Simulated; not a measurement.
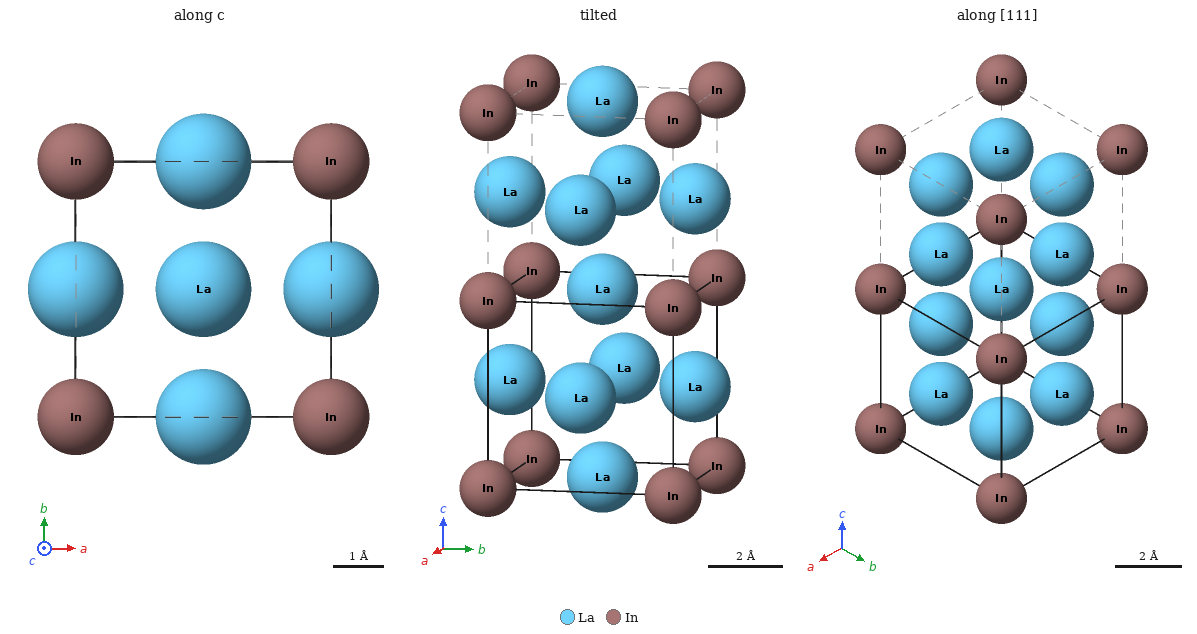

This spheres-only model is shown along the c axis, slightly off an axis and along [111]. The drawing covers 1×1×2 cells, and the solid lines enclose one conventional unit cell. Cell: a = 5.185 Å, b = 5.185 Å, c = 5.185 Å, α = 90.00°, β = 90.00°, γ = 90.00°.

- Formula: La3In.
- Symmetry: Pm-3m (No. 221), primitive cubic lattice.
- Among the common structure types it is Cu₃Au (L1₂) type.
- With Z = 1, the cell contains 3 La, 1 In.
- About every La there are eight La and four In in a cuboctahedral arrangement (about 3.7 Å to La, 3.7 Å to In). Each In atom has twelve La in a cuboctahedral arrangement at about 3.7 Å around it.

Starting structure: a structure as deposited in the Crystallography Open Database. The cell was then strained or its atoms displaced on purpose. A calculation with the program used it as input.

At this level of theory the run's own cell isn't at rest (stretched, at -4 GPa), so its distances can differ from those at equilibrium, the more so the softer the solid.

Timing: the run behind this (4 atoms in its input) took 20 s (wall time) on one thread of Intel Xeon 6975P-C (Granite Rapids), with a peak memory of 0.44 GiB. The host was shared, and the program was a development build.
